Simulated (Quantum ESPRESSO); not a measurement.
# A series of single points on VS$_{2}$

System: VS$_{2}$ (P-3m1, 3 atoms in the cell).
Method: Kohn-Sham DFT of a periodic cell, PBE, PseudoDojo 0.4.1 SR PBE standard, spin-polarised (Quantum ESPRESSO 7.5).

The 7 runs differ only in the geometry, by an even scaling of the cell at fixed fractional positions. The structure derives from a Materials Project entry.

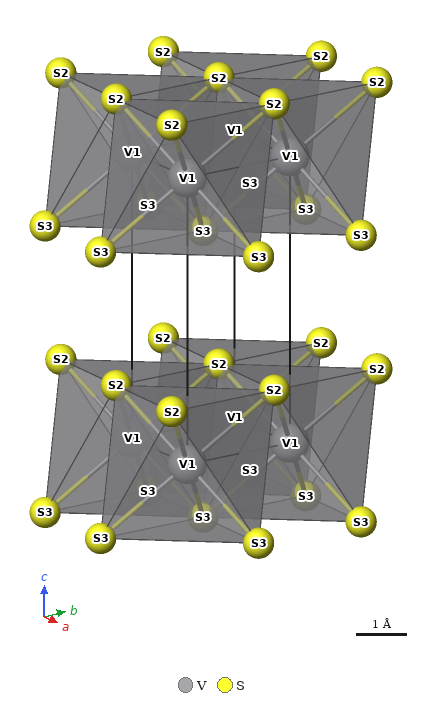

Figure 1. The structure of run 4 (polyhedral view of the cell of the calculation, seen slightly off an axis; polyhedra are completed across the faces of the cell; atoms are numbered from 1 in the order of the input).

**Input of run 4**
```
&CONTROL
  calculation = 'scf'
  prefix = 'pwscf'
  outdir = './tmp'
  pseudo_dir = './pseudo'
  tprnfor = .true.
  tstress = .true.
  disk_io = 'nowf'
/
&SYSTEM
  ibrav = 0
  nat = 3
  ntyp = 2
  ecutwfc = 84
  nbnd = 22
  occupations = 'smearing'
  smearing = 'fd'
  degauss = 0.00367493
  nspin = 2
  starting_magnetization(1) = 0.1538
  starting_magnetization(2) = 0
/
&ELECTRONS
  conv_thr = 6d-10
  electron_maxstep = 120
  mixing_beta = 0.3
/
ATOMIC_SPECIES
V     50.9415 V.upf
S     32.0600 S.upf
CELL_PARAMETERS angstrom
   3.2696652275    0.0000000000    0.0000000000
  -1.6348326138    2.8316131489    0.0000000000
   0.0000000000    0.0000000000    5.9330717700
ATOMIC_POSITIONS crystal
V      0.0000000000    0.0000000000    0.0000000000
S      0.3333333333    0.6666666667    0.2393766700
S      0.6666666667    0.3333333333    0.7606233300
K_POINTS automatic
8 8 4 0 0 0
```

Command:
```bash
OMP_NUM_THREADS=1 pw.x -in pw.in > pw.out
```

Run 2 differs from it as follows:
```diff
-   3.2696652275    0.0000000000    0.0000000000
-  -1.6348326138    2.8316131489    0.0000000000
-   0.0000000000    0.0000000000    5.9330717700
+   3.2254751452    0.0000000000    0.0000000000
+  -1.6127375727    2.7933434151    0.0000000000
+   0.0000000000    0.0000000000    5.8528852948
```

**Results, with one run withheld**

| run | volume per atom (Å³) | free energy per atom, from the lowest run given (meV) | pressure (GPa) |
| --- | --- | --- | --- |
| 1 | 17.212 | 18.17 | 6.16 |
| 2 | 17.578 | ? | ? |
| 3 | 17.944 | 1.10 | 1.47 |
| 4 | 18.310 | 0.00 | −0.49 |
| 5 | 18.677 | 3.12 | −2.22 |
| 6 | 19.043 | 9.96 | −3.74 |
| 7 | 19.409 | 20.00 | −5.02 |

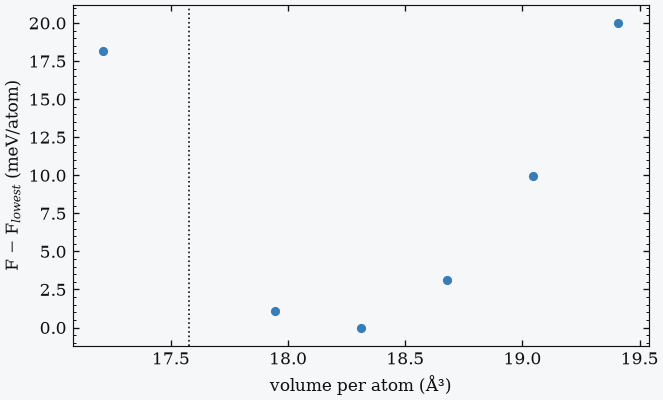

Figure 2. Free energy per atom of the runs given; the dotted line marks run 2.

Fit the runs given and predict run 2.

A cubic polynomial in V^(−2/3) (the Birch–Murnaghan form), fitted to the 6 runs given, misses them by at most 0.02 meV per atom. With x = V^(−2/3) − 0.14343 Å⁻², it reads F = 0.45964 − 1167.4 x + 5.6989e+05 x² + 2.5857e+06 x³ (meV per atom). At run 2 it gives 6.93 meV per atom, and the run itself gives 6.96. The slope of the fit gives a pressure −dF/dV of 3.69 GPa there, and the run prints 3.68 GPa. The fit has its minimum at 18.215 Å³ per atom, where V d²F/dV² gives 94.3 GPa. Cell shape and fractional positions are held, so this is the stiffness under even scaling; the relaxed bulk modulus wasn't computed and can be far lower in a crystal of layers, chains or molecules like this one.

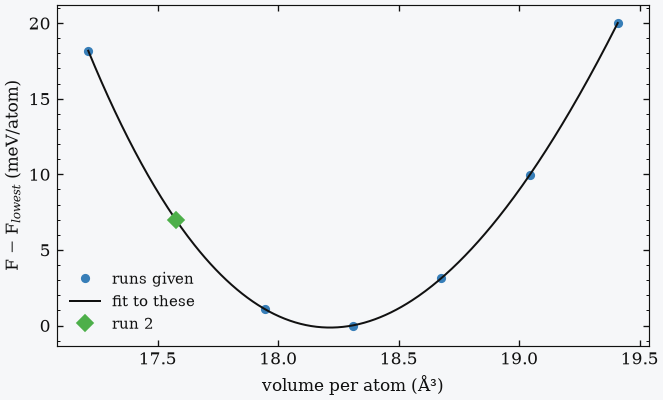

Figure 3. The fit and the withheld run.

**Some lines of the output (run 2)**
```
[...]
     total energy              =    -191.95272368 Ry
     total energy              =    -191.95291436 Ry
     total energy              =    -191.95298564 Ry
     total energy              =    -191.95306327 Ry
     total energy              =    -191.95308566 Ry
     total energy              =    -191.95308639 Ry
     total energy              =    -191.95308693 Ry
     total energy              =    -191.95308700 Ry
     total energy              =    -191.95308701 Ry
     the Fermi energy is     8.9513 ev
!    total energy              =    -191.95308701 Ry
     The total energy is F=E-TS. E is the sum of the following terms:
     Computing stress (Cartesian axis) and pressure
          total   stress  (Ry/bohr**3)                   (kbar)     P=       36.79
```

Run times: 7 timed runs behind this (PBE single point; inputs of 3 atoms) took 2.1 to 2.5 min of wall time each (median 2.4 min), on one thread of Arm Neoverse V2. The hosts were shared, so the times are rough.
